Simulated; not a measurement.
System: CsPbBr₃, space group Pm-3m (No. 221).

Structure:
```xyz
5
Lattice="5.8700 0.0000 0.0000 0.0000 5.8700 0.0000 0.0000 0.0000 5.8700" Properties=species:S:1:pos:R:3 pbc="T T T"
Cs    0.0000    0.0000    0.0000
Pb    2.9350    2.9350    2.9350
Br    0.0000    2.9350    2.9350
Br    2.9350    0.0000    2.9350
Br    2.9350    2.9350    0.0000
```

Computed with an electronic-structure code: one atom of a crystal moved over a plane, all else fixed, by plane-wave density functional theory with PAW datasets, free energies less that of the undisturbed cell. Level: PBEsol, no spin polarisation.

wave cutoff 420 eV; k mesh 6×6×6; occupations Gaussian; smearing width 0.05 eV; k shift (0, 0, 0) (mesh steps); start as given; moved atom 3; direction 1 (1, 0, 0) (Cartesian unit vector); direction 2 (0, 0, 1) (Cartesian unit vector).

Describe the result: the map of the energy change over displacement d2 and displacement d1. The grid: displacement d2 −0.45, −0.225, 0, 0.225, 0.45 Å; displacement d1 −0.45, −0.225, 0, 0.225, 0.45 Å.

At the origin the energy is lower than all eight neighbouring grid points, so a minimum lies at or close to the given structure. The energy change is least, 0.0000 eV/cell, at displacement d2 of 0 Å and displacement d1 of 0 Å, and largest, 0.4152 eV/cell, at displacement d2 of 0 Å and displacement d1 of −0.45 Å (and at equivalent points). Near the origin the softest direction lies along displacement d2; the curvature across the valley is 25.9 times that along it.

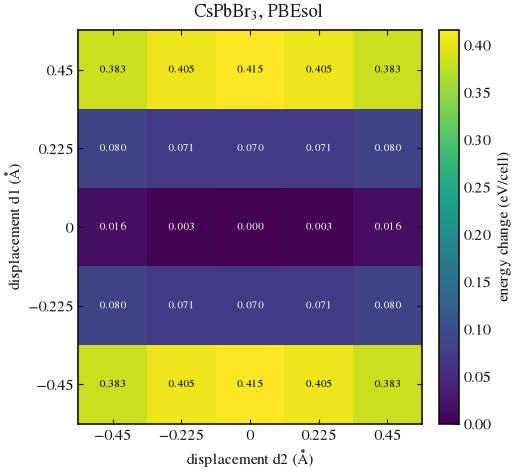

Note: reference crystal is not relaxed.

Cost: 9 of the runs behind this (PBEsol single point; inputs of 5 atoms) needed 3.5 to 47 s of wall time each (median 27 s), on one thread of Arm Neoverse V2 or Intel Xeon 6975P-C (Granite Rapids). Launch command: `dft run input.yaml --threads 1 --pin off --max-ram 2560MiB --backend cpu --events-out ev --progress --plain --runs-dir out`. The hosts were shared, so the times are rough. The program was a development build.
